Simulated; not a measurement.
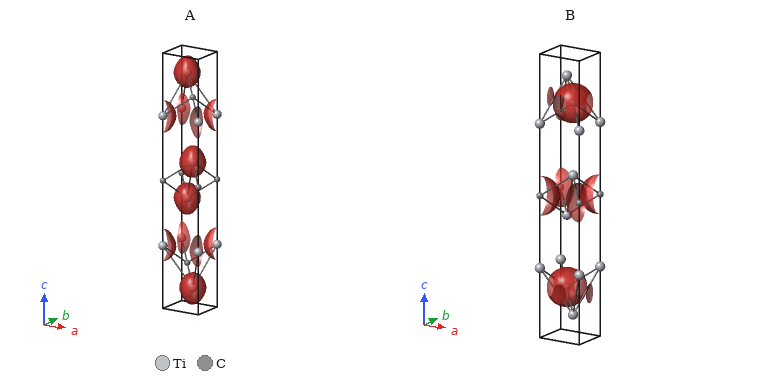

Ti₂C: densities of the states in two energy windows, as isosurfaces (each at a level of its own) in the conventional cell.

Space group R-3m. The cell comes from a database of computed structures, not from a measurement.

Computed with DFT PBE, scalar-relativistic, plane waves, PAW.

In a PAW calculation such maps are meaningful between the atoms, not at the nuclei.

```yaml
crystal:
  lattice:
    - [3.08140, 0.00000, 0.00000]
    - [-1.54070, 2.66857, 0.00000]
    - [0.00000, 0.00000, 14.44131]
  atoms:
    - { symbol: Ti, position: [0.00000, 0.00000, 0.24550] }
    - { symbol: Ti, position: [0.66667, 0.33333, 0.57883] }
    - { symbol: Ti, position: [0.33333, 0.66667, 0.91216] }
    - { symbol: Ti, position: [0.66667, 0.33333, 0.08784] }
    - { symbol: Ti, position: [0.33333, 0.66667, 0.42117] }
    - { symbol: Ti, position: [0.00000, 0.00000, 0.75450] }
    - { symbol: C, position: [0.33333, 0.66667, 0.16667] }
    - { symbol: C, position: [0.00000, 0.00000, 0.50000] }
    - { symbol: C, position: [0.66667, 0.33333, 0.83333] }
```

### The windows, about the Fermi level, are −11.4 to −9.8 eV and 0.0 to +1.2 eV. Which panel shows which?

Panel A: 0.0 to +1.2 eV, the empty states just over the Fermi level, mainly Ti 3d (95 %).
Panel B: −11.4 to −9.8 eV, a separate group of bands, mainly C 2s (60 %), Ti 3d (15 %) and Ti 4s (15 %).
The characters are Löwdin shares on a minimal set of atomic orbitals.

Of two timed runs behind this (inputs of 3 atoms), the shorter needed 3.7 s of wall time and the longer 22 s, on one thread of Intel Xeon 6975P-C (Granite Rapids). Launch command: `dft run input.yaml --threads 1 --pin off --max-ram 2560MiB --backend cpu --events-out ev --progress --plain --runs-dir out`. The hosts were shared, so the times are rough. The program was a development build.
